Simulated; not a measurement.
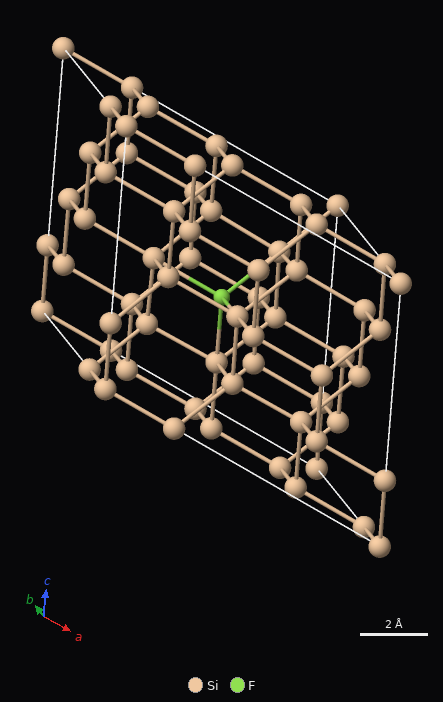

Fig. 1: The structure as given in the input (ball-and-stick view of the cell of the calculation, seen slightly off an axis). Near neighbours in the crystal (not all of them lie inside the picture): Si has 4 Si at 2.36 to 2.38 Å; Si has 1 F at 2.35 Å and 4 Si at 2.38 Å; F has 4 Si at 2.35 Å.

# Nudged elastic band, with input and output: Si₃₂F (charge −1) (part 1 of 2)

The run: nudged elastic band of Si₃₂F (defect cell, 33 atoms in the cell, total charge −1). Method and program: DFT PBE, scalar-relativistic, plane waves, PAW, no spin polarisation.

The structure derives from a Materials Project entry. It belongs to a series of runs on one base structure; here: climbing-image band for the jump of F by 2.37 A.

Input:
```yaml
crystal:
  lattice:
    - [5.470093659, -5.470093659, -5.470093659]
    - [-5.470093659, -5.470093659, 5.470093659]
    - [-5.470093659, 5.470093659, -5.470093659]
  atoms:
    - { symbol: Si, position: [0.4999797146, 0.750548716, 0.0011285087] }
    - { symbol: Si, position: [0.4999819334, 0.0011243099, 0.7505395709] }
    - { symbol: Si, position: [0.5000376651, 0.2523793597, 0.4999994193] }
    - { symbol: Si, position: [0.2494438716, 0.7505829232, 0.2494601654] }
    - { symbol: Si, position: [0.5000436301, 0.4999936076, 0.2523406687] }
    - { symbol: Si, position: [0.2492761414, -0.0012430992, -0.0012388378] }
    - { symbol: Si, position: [0.2494343195, 0.2494486179, 0.7505909869] }
    - { symbol: Si, position: [0.001224074, 0.7506555228, 0.4999974778] }
    - { symbol: Si, position: [0.2519693174, 0.4999941158, 0.5000047182] }
    - { symbol: Si, position: [-0.0011557805, -0.0011378391, 0.2494110383] }
    - { symbol: Si, position: [-0.0011445077, 0.2494241376, -0.0011222867] }
    - { symbol: Si, position: [0.747700641, 0.7476513568, 0.7476572052] }
    - { symbol: Si, position: [0.0012279666, 0.49999344, 0.7506527393] }
    - { symbol: Si, position: [0.7505115549, 0.0012287423, 0.5000043607] }
    - { symbol: Si, position: [0.7505712711, 0.2493358932, 0.2493399985] }
    - { symbol: Si, position: [0.750519892, 0.5000001897, 0.0012400614] }
    - { symbol: Si, position: [0.2500287647, 0.7500029356, 2.89499e-05] }
    - { symbol: Si, position: [0.250034256, 1.000022967, 0.7500100447] }
    - { symbol: Si, position: [0.246466375, 0.2465194806, 0.5000015784] }
    - { symbol: Si, position: [2.77005e-05, 0.7500177626, 0.249989962] }
    - { symbol: Si, position: [0.2464922806, 0.4999998103, 0.2465427979] }
    - { symbol: Si, position: [0.9987778489, 0.998857841, 0.9988537429] }
    - { symbol: Si, position: [2.13095e-05, 0.2499846568, 0.7500220747] }
    - { symbol: Si, position: [0.7536141621, 0.7536473691, 0.5000005807] }
    - { symbol: Si, position: [0.0009199471, 0.5000003739, 0.4999967548] }
    - { symbol: Si, position: [0.7500003879, 0.999964172, 0.249985258] }
    - { symbol: Si, position: [0.7499996121, 0.2499765162, -3.21115e-05] }
    - { symbol: Si, position: [0.499952488, 0.7534628977, 0.7534647824] }
    - { symbol: Si, position: [0.7536290335, 0.5000018108, 0.7536658802] }
    - { symbol: Si, position: [0.4999252786, 1.0011634308, 0.4999987398] }
    - { symbol: Si, position: [0.4999613555, 0.246333531, 0.2463323445] }
    - { symbol: Si, position: [0.4999262108, 0.5000029302, 0.0011452986] }
    - { symbol: F, position: [0.5002043756, 0.4999441541, 0.5000016375] }
total_charge: -1
basis:
  ecutwfc: 420
  xc_grid: 2
kpoints:
  mp_grid: { grid: [2, 2, 2], shift: [0.5, 0.5, 0.5] }
hamiltonian:
  xc: pbe
scf:
  occupations: { method: gaussian, width: 0.02 }
output:
  forces: true
neb:
  images: 5
  f_tol: 0.05
  max_iterations: 70
  order_check: false
  final_atoms:
    - { symbol: Si, position: [0.5000153432, 0.7499786905, -2.20747e-05] }
    - { symbol: Si, position: [0.5000234838, 3.879e-07, 0.7500321115] }
    - { symbol: Si, position: [0.503666469, 0.2500386445, 0.5036676555] }
    - { symbol: Si, position: [0.2499996261, 0.7490800529, 0.2500032452] }
    - { symbol: Si, position: [0.5034805194, 0.503533625, 0.2499984216] }
    - { symbol: Si, position: [0.2499981892, -0.0036290335, -0.0036658802] }
    - { symbol: Si, position: [0.2499970698, 0.2500737892, 0.7488547014] }
    - { symbol: Si, position: [-1.77626e-05, 0.7499722995, 0.500010038] }
    - { symbol: Si, position: [0.2500001897, 0.5035077194, 0.5034572021] }
    - { symbol: Si, position: [-0.0036473691, -0.0036141621, 0.2499994193] }
    - { symbol: Si, position: [-0.0034628977, 0.250047512, -0.0034647824] }
    - { symbol: Si, position: [0.751142159, 0.7512221511, 0.7511462571] }
    - { symbol: Si, position: [-2.9356e-06, 0.4999712353, 0.7499710501] }
    - { symbol: Si, position: [0.750035828, -3.879e-07, 0.500014742] }
    - { symbol: Si, position: [0.7488365692, 0.2500747214, 0.2500012602] }
    - { symbol: Si, position: [0.749977033, 0.499965744, -1.00447e-05] }
    - { symbol: Si, position: [0.25000656, 0.7487720334, -0.0006527393] }
    - { symbol: Si, position: [0.2499998103, 0.999480108, 0.7487599386] }
    - { symbol: Si, position: [0.2500063924, 0.2499563699, 0.4976593313] }
    - { symbol: Si, position: [-0.0006555228, 0.748775926, 0.2500025222] }
    - { symbol: Si, position: [0.2500058842, 0.4980306826, 0.2499952818] }
    - { symbol: Si, position: [1.0023486432, 1.002299359, 1.0023427948] }
    - { symbol: Si, position: [-0.000548716, 0.2500202854, 0.7488714913] }
    - { symbol: Si, position: [0.7511378391, 0.7511557805, 0.5005889617] }
    - { symbol: Si, position: [-0.0005829232, 0.5005561284, 0.5005398346] }
    - { symbol: Si, position: [0.7487712577, 0.9994884451, 0.2499956393] }
    - { symbol: Si, position: [0.7488756901, 0.2500180666, -0.0005395709] }
    - { symbol: Si, position: [0.5005758624, 0.7511445077, 0.7511222867] }
    - { symbol: Si, position: [0.7512430992, 0.5007238586, 0.7512388378] }
    - { symbol: Si, position: [0.5006641068, 0.9994287289, 0.5006600015] }
    - { symbol: Si, position: [0.4976206403, 0.2499623349, 0.2500005807] }
    - { symbol: Si, position: [0.5005513821, 0.5005656805, -0.0005909869] }
    - { symbol: F, position: [0.2500558459, 0.2497956244, 0.2499983625] }
```

Run on 4 threads of AMD EPYC (Zen 4), 64 GiB of memory available, shared host.

Command:
```bash
dft run input.yaml --threads 4 --pin off --max-ram 8192MiB --backend cpu --events-out ev --progress --plain --runs-dir out
```

What the program printed:
```
Warning: neb: disabling space-group detection — the band's intermediate images generally break the endpoint symmetry, so no spatial operation reduces the k-mesh or symmetrises the density, except that a semilocal band can use its path's symmetry ahead of convergence; time reversal is kept, so that k and −k are solved as one point where they differ and the mesh holds both, and exact exchange and, on two spinor components, a DFT+U term hold to it where the run has them: on two components no moment then forms, and a state that bears one, which a typed moment (crystal.atoms[].spin; refused beside efield: under a hybrid functional) reaches, can lie lower, under hf by electronvolts; crystal.symmetry.detect: false (a key that needs symmetry detection or time reversal refuses this as the deck is read) with time_reversal: false beside it drops time reversal too
Engine: dft, x86_64-unknown-linux-gnu
Pseudopotentials: kind: paw
Pseudopotential: Si, paw, valence charge 4, recommended cutoff 420 eV (normal), Si.paw
Pseudopotential: F, paw, valence charge 7, recommended cutoff 420 eV (normal), F.paw
Functional definition: PBE
  parameter kappa = 0.804
  parameter beta = 0.06672455060314922
  exchange = pbe_x(kappa = kappa, mu = beta*pi^2/3)
  correlation = pbe_c(beta = beta)
parallel-image band execution: 4 concurrent image workers
NEB image 0
Crystal: 33 atoms, lattice volume = 654.703 Å³
Basis set: ecut = 420 eV, 12839 PW (Γ), exchange–correlation on 128×128×128 points (8 copies of the dense FFT grid, shifted against one another)
Bands: 101, of which v1, the nominal top of the filled ones, is band 68 counted from 1 (67 counted from 0)
Symmetry: 1 space group operations
k-points: 4 of 8 (time reversal used)
Non-local potential: Si, projectors of the file, l = 0: 2, l = 1: 2, l = 2: 2
Non-local potential: F, projectors of the file, l = 0: 2, l = 1: 2, l = 2: 1
PAW form: soft (Blöchl's): semilocal exchange-correlation on the pseudo side does not see the compensation charge
PAW one-centre angular grid: Si, 110 points (default); XC on 64 Gauss nodes
PAW one-centre angular grid: F, 110 points (default); XC on 64 Gauss nodes
Initial density: superposition of atomic densities (neutral atoms scaled as one to the charged cell's electrons: chi_scale 0, normalization atom), corrected by the library's trained network
Initial wavefunctions: pseudopotential atomic-orbital guess
Functional: x = pbe(κ = 0.804, μ = 0.2195149727645171), c = pbe(β = 0.06672455060314922)
SCF iter   1: F=—  HF=-21146.738928 eV  |F-HF|=—  |Δ(HF+E_count)|=         —  Δρ=7.93e-3  dr2=5.25e-1  ethr=1.77e-3  ⟨swp⟩=6.2  Hψ=1899  notcnv=0  defer=60
preconditioner: auto → Resta (q_TF=auto, 2.100 Å⁻¹)  ε∞=5.6  [insulator: Δε(μ)=1.218 eV  Ē_g=7.845 eV  σ=0.020 eV  W_gap=1.00  n_scr=86 (ndim 8)  ℏωp=16.8 eV  f_vac=0.000  D(μ)=0.00/eV (n_scr^D=0)  ε∞_Penn≈5.6]
SCF iter   2: F=—  HF=-21146.655876 eV  |F-HF|=—  |Δ(HF+E_count)|=   8.31e-2  Δρ=4.39e-3  dr2=6.85e-2  ethr=3.86e-4  ⟨swp⟩=2.2  Hψ=776  notcnv=0  defer=90
SCF iter   3: F=—  HF=-21146.641746 eV  |F-HF|=—  |Δ(HF+E_count)|=   1.41e-2  Δρ=8.80e-4  dr2=1.02e-2  ethr=5.04e-5  ⟨swp⟩=2.0  Hψ=612  notcnv=0  defer=98
SCF iter   4: F=—  HF=-21146.640379 eV  |F-HF|=—  |Δ(HF+E_count)|=   1.37e-3  Δρ=2.56e-4  dr2=8.28e-4  ethr=7.49e-6  ⟨swp⟩=2.2  Hψ=488  notcnv=0  defer=98
SCF iter   5: F=—  HF=-21146.640456 eV  |F-HF|=—  |Δ(HF+E_count)|=   7.74e-5  Δρ=5.11e-5  dr2=1.57e-5  ethr=6.09e-7  ⟨swp⟩=2.0  Hψ=578  notcnv=0  defer=98
SCF iter   6: F=—  HF=-21146.640199 eV  |F-HF|=—  |Δ(HF+E_count)|=   2.57e-4  Δρ=7.92e-6  dr2=5.58e-7  ethr=1.16e-8  ⟨swp⟩=2.0  Hψ=655  notcnv=0  defer=98
SCF iter   7: F=-21146.640200 eV  HF=-21146.640200 eV  |F-HF|=2.45e-8  |Δ(HF+E_count)|=   9.54e-7  Δρ=1.89e-6  dr2=2.94e-8  ethr=7.35e-11  ⟨swp⟩=4.0  Hψ=1232  notcnv=0
SCF 1 converged in 7 iterations: F = -21146.640200 eV  dr2 = 2.94e-8
  greatest PAW one-centre occupation: 0.937 electrons in one spin orbital (limit 2), on the F atom at site 32 (counted from 0), in its partial waves of l = 0
NSCF: frozen V_eff on 4 k-points
NEB image 6
SCF iter   1: F=—  HF=-21146.738921 eV  |F-HF|=—  |Δ(HF+E_count)|=         —  Δρ=7.93e-3  dr2=5.25e-1  ethr=1.77e-3  ⟨swp⟩=6.2  Hψ=1899  notcnv=0  defer=60
SCF iter   2: F=—  HF=-21146.655869 eV  |F-HF|=—  |Δ(HF+E_count)|=   8.31e-2  Δρ=4.40e-3  dr2=6.86e-2  ethr=3.86e-4  ⟨swp⟩=2.2  Hψ=776  notcnv=0  defer=90
SCF iter   3: F=—  HF=-21146.641720 eV  |F-HF|=—  |Δ(HF+E_count)|=   1.41e-2  Δρ=8.79e-4  dr2=1.02e-2  ethr=5.04e-5  ⟨swp⟩=2.0  Hψ=612  notcnv=0  defer=98
SCF iter   4: F=—  HF=-21146.640360 eV  |F-HF|=—  |Δ(HF+E_count)|=   1.36e-3  Δρ=2.57e-4  dr2=8.30e-4  ethr=7.49e-6  ⟨swp⟩=2.2  Hψ=488  notcnv=0  defer=98
SCF iter   5: F=—  HF=-21146.640417 eV  |F-HF|=—  |Δ(HF+E_count)|=   5.71e-5  Δρ=5.12e-5  dr2=1.58e-5  ethr=6.10e-7  ⟨swp⟩=2.0  Hψ=578  notcnv=0  defer=98
SCF iter   6: F=—  HF=-21146.640199 eV  |F-HF|=—  |Δ(HF+E_count)|=   2.18e-4  Δρ=7.97e-6  dr2=5.64e-7  ethr=1.16e-8  ⟨swp⟩=2.0  Hψ=655  notcnv=0  defer=98
SCF iter   7: F=-21146.640200 eV  HF=-21146.640200 eV  |F-HF|=2.53e-8  |Δ(HF+E_count)|=   9.63e-7  Δρ=1.90e-6  dr2=2.97e-8  ethr=7.35e-11  ⟨swp⟩=4.0  Hψ=1232  notcnv=0
SCF 2 converged in 7 iterations: F = -21146.640200 eV  dr2 = 2.97e-8
[... from here on the iterations of each SCF are left out, up to the last one ...]
NSCF: frozen V_eff on 4 k-points
NEB end point (image 0): max|allowed force component| = 4.836e-3 eV/Å (the criterion of neb.relax_end_points is 1.000e-2)
NEB end point (image 6): max|allowed force component| = 4.833e-3 eV/Å (the criterion of neb.relax_end_points is 1.000e-2)
NEB image 1
preconditioner: auto → Resta (q_TF=auto, 2.100 Å⁻¹)  ε∞=5.6  [insulator: Δε(μ)=1.127 eV  Ē_g=7.855 eV  σ=0.020 eV  W_gap=1.00  n_scr=86 (ndim 8)  ℏωp=16.8 eV  f_vac=0.000  D(μ)=0.00/eV (n_scr^D=0)  ε∞_Penn≈5.6]
SCF 3 converged in 7 iterations: F = -21146.471399 eV  dr2 = 5.70e-8
NEB image 2
preconditioner: auto → Resta (q_TF=auto, 2.100 Å⁻¹)  ε∞=5.6  [insulator: Δε(μ)=1.010 eV  Ē_g=7.874 eV  σ=0.020 eV  W_gap=1.00  n_scr=86 (ndim 8)  ℏωp=16.8 eV  f_vac=0.000  D(μ)=0.00/eV (n_scr^D=0)  ε∞_Penn≈5.6]
SCF 4 converged in 7 iterations: F = -21146.092727 eV  dr2 = 7.96e-8
NEB image 3
preconditioner: auto → Resta (q_TF=auto, 2.100 Å⁻¹)  ε∞=5.5  [insulator: Δε(μ)=0.934 eV  Ē_g=7.883 eV  σ=0.020 eV  W_gap=1.00  n_scr=86 (ndim 8)  ℏωp=16.8 eV  f_vac=0.000  D(μ)=0.00/eV (n_scr^D=0)  ε∞_Penn≈5.5]
SCF 5 converged in 7 iterations: F = -21145.880130 eV  dr2 = 8.64e-8
NEB image 4
SCF 6 converged in 7 iterations: F = -21146.092727 eV  dr2 = 8.36e-8
NEB image 5
SCF 7 converged in 7 iterations: F = -21146.471399 eV  dr2 = 5.23e-8
NEB iter   1: max|band force component| = 4.600e-1 eV/Å  barrier→ = 0.7601 eV  barrier← = 0.7601 eV  CI = image 3  Δτ_max = 0.0697 Å  (49 SCF iters)
NEB image 1
Initial density: handed on by an earlier stage of this run
Initial wavefunctions: those handed on with the density
preconditioner: auto → Resta (q_TF=auto, 2.100 Å⁻¹)  ε∞=5.5  [insulator: Δε(μ)=1.210 eV  Ē_g=7.889 eV  σ=0.020 eV  W_gap=1.00  n_scr=86 (ndim 8)  ℏωp=16.8 eV  f_vac=0.000  D(μ)=0.00/eV (n_scr^D=0)  ε∞_Penn≈5.5]
SCF 8 converged in 7 iterations: F = -21146.503466 eV  dr2 = 1.34e-8
NEB image 2
preconditioner: auto → Resta (q_TF=auto, 2.100 Å⁻¹)  ε∞=5.5  [insulator: Δε(μ)=1.123 eV  Ē_g=7.904 eV  σ=0.020 eV  W_gap=1.00  n_scr=86 (ndim 8)  ℏωp=16.8 eV  f_vac=0.000  D(μ)=0.00/eV (n_scr^D=0)  ε∞_Penn≈5.5]
SCF 9 converged in 7 iterations: F = -21146.195153 eV  dr2 = 3.47e-8
NEB image 3
preconditioner: auto → Resta (q_TF=auto, 2.100 Å⁻¹)  ε∞=5.5  [insulator: Δε(μ)=1.074 eV  Ē_g=7.910 eV  σ=0.020 eV  W_gap=1.00  n_scr=86 (ndim 8)  ℏωp=16.8 eV  f_vac=0.000  D(μ)=0.00/eV (n_scr^D=0)  ε∞_Penn≈5.5]
SCF 10 converged in 7 iterations: F = -21146.025832 eV  dr2 = 4.39e-8
NEB image 4
SCF 11 converged in 7 iterations: F = -21146.195158 eV  dr2 = 3.51e-8
NEB image 5
SCF 12 converged in 7 iterations: F = -21146.503468 eV  dr2 = 1.69e-8
NEB iter   2: max|band force component| = 1.718e-1 eV/Å  barrier→ = 0.6144 eV  barrier← = 0.6144 eV  CI = image 3  Δτ_max = 0.0098 Å  (35 SCF iters)
NEB image 1
preconditioner: auto → Resta (q_TF=auto, 2.100 Å⁻¹)  ε∞=5.5  [insulator: Δε(μ)=1.206 eV  Ē_g=7.887 eV  σ=0.020 eV  W_gap=1.00  n_scr=86 (ndim 8)  ℏωp=16.8 eV  f_vac=0.000  D(μ)=0.00/eV (n_scr^D=0)  ε∞_Penn≈5.5]
SCF 13 converged in 5 iterations: F = -21146.506245 eV  dr2 = 3.31e-8
NEB image 2
preconditioner: auto → Resta (q_TF=auto, 2.100 Å⁻¹)  ε∞=5.5  [insulator: Δε(μ)=1.116 eV  Ē_g=7.898 eV  σ=0.020 eV  W_gap=1.00  n_scr=86 (ndim 8)  ℏωp=16.8 eV  f_vac=0.000  D(μ)=0.00/eV (n_scr^D=0)  ε∞_Penn≈5.5]
SCF 14 converged in 6 iterations: F = -21146.201043 eV  dr2 = 2.16e-8
NEB image 3
preconditioner: auto → Resta (q_TF=auto, 2.100 Å⁻¹)  ε∞=5.5  [insulator: Δε(μ)=1.065 eV  Ē_g=7.902 eV  σ=0.020 eV  W_gap=1.00  n_scr=86 (ndim 8)  ℏωp=16.8 eV  f_vac=0.000  D(μ)=0.00/eV (n_scr^D=0)  ε∞_Penn≈5.5]
SCF 15 converged in 6 iterations: F = -21146.034105 eV  dr2 = 1.69e-8
NEB image 4
SCF 16 converged in 6 iterations: F = -21146.201044 eV  dr2 = 2.17e-8
NEB image 5
iter 1 solved again at ethr=5.86e-7 eV; its pass at ethr=3.10e-3 eV (dr2=7.97e-4 eV) is discarded
SCF iter   1: F=—  HF=-21146.506677 eV  |F-HF|=—  |Δ(HF+E_count)|=         —  Δρ=3.80e-4  dr2=9.06e-4  ethr=5.86e-7  ⟨swp⟩=5.0  Hψ=1774  notcnv=0  defer=2
SCF iter   2: F=—  HF=-21146.506547 eV  |F-HF|=—  |Δ(HF+E_count)|=   1.30e-4  Δρ=2.02e-4  dr2=2.15e-4  ethr=5.86e-7  ⟨swp⟩=2.0  Hψ=408  notcnv=0
SCF iter   3: F=—  HF=-21146.506520 eV  |F-HF|=—  |Δ(HF+E_count)|=   2.72e-5  Δρ=2.61e-5  dr2=3.56e-6  ethr=1.58e-7  ⟨swp⟩=2.8  Hψ=733  notcnv=0
SCF iter   4: F=—  HF=-21146.506245 eV  |F-HF|=—  |Δ(HF+E_count)|=   2.75e-4  Δρ=4.47e-6  dr2=1.33e-7  ethr=2.62e-9  ⟨swp⟩=2.8  Hψ=676  notcnv=0
SCF iter   5: F=-21146.506245 eV  HF=-21146.506245 eV  |F-HF|=7.92e-9  |Δ(HF+E_count)|=   8.14e-8  Δρ=1.51e-6  dr2=1.63e-8  ethr=7.35e-11  ⟨swp⟩=4.0  Hψ=1147  notcnv=0
SCF 17 converged in 5 iterations: F = -21146.506245 eV  dr2 = 1.63e-8
NEB image 1
NSCF: frozen V_eff on 4 k-points
NEB image 2
NSCF: frozen V_eff on 4 k-points
NEB image 4
NSCF: frozen V_eff on 4 k-points
NEB image 5
NSCF: frozen V_eff on 4 k-points
NEB image 3
NSCF: frozen V_eff on 4 k-points
the band table was solved once a step of the walk had ended and its energy, with any forces and stress, was formed, with the checks that follow a solve (1915 applications of the Hamiltonian). They found nothing against the state; the energy, forces and stress were not computed again (output.eigenvalues in the input reference)
NEB iter   3: max|band force component| = 2.224e-2 eV/Å  barrier→ = 0.6061 eV  barrier← = 0.6061 eV  CI = image 3  Δτ_max = 0.0000 Å  (28 SCF iters)
```

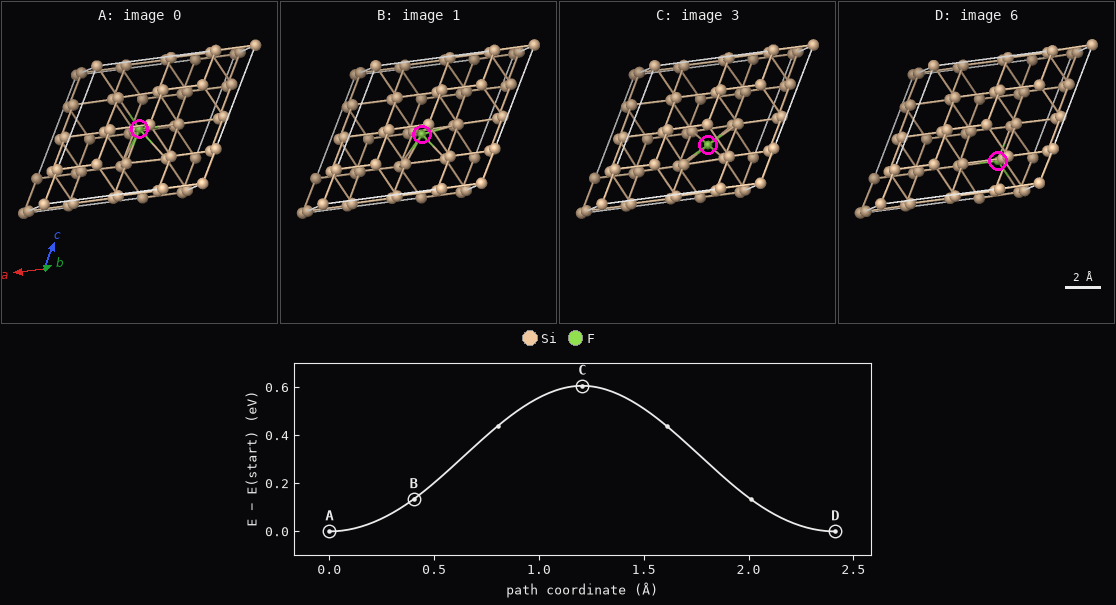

Fig. 2: Images of the last band (counted from 0; ball-and-stick, simulation cell, seen at an oblique angle), with the moving atom and its periodic copies ringed, above the energy along the path; the line is a cubic interpolation that uses the forces. The highest image is number 3, 0.606 eV above the start and 0.606 eV above the end (the climbing image); start and end have the same energy. The path is 2.41 Å long, and F33 moves most (2.37 Å). The band converged in 3 iterations.

```
SCF converged after 6 iterations
Free energy (F): -21146.034105 eV
Harris-Foulkes:  -21146.034105 eV  (|F-HF|=1.20e-8)
Internal energy: -21146.034105 eV  (E = F + TS)
E sigma→0 (E₀):  -21146.034105 eV
Fermi energy:    6.309676 eV
--- Per-component energies (eV) ---
  E_band       = 115.415369
  E_kinetic    = 1507.501524
  E_local      = -1862.081691  (includes V_loc(G=0)·N_el)
  E_nonlocal   = 905.772515
  E_hartree    = 658.745845
  E_xc         = -1853.614725
  E_vxc        = -1608.206471  (∫ρ·V_xc dr)
  E_paw        = -16609.384729  (= ΣΔE_a)
  E_vpaw       = -145.063741  (= ΣTr[D̂ρ^β])
  E_aug_tail   = 0.002264  (compensation charges beyond the density's cutoff)
  E_ewald      = -3892.975108
  E_smearing   = -0.000000  (= −TS)
  E_closure    = -0.000000  (closes the sum)
  E_deformation_potential = -12.437458  (in the stress; not in F)
  Σ components = -21146.034105   (vs F -21146.034105, Δ=0.00e0)
```

Run time: the PBE path search behind this (33 atoms in its input) took 2.2 min (wall time) on 4 threads of AMD EPYC 9R14 (Zen 4). The machine was shared, and the program was a development build.
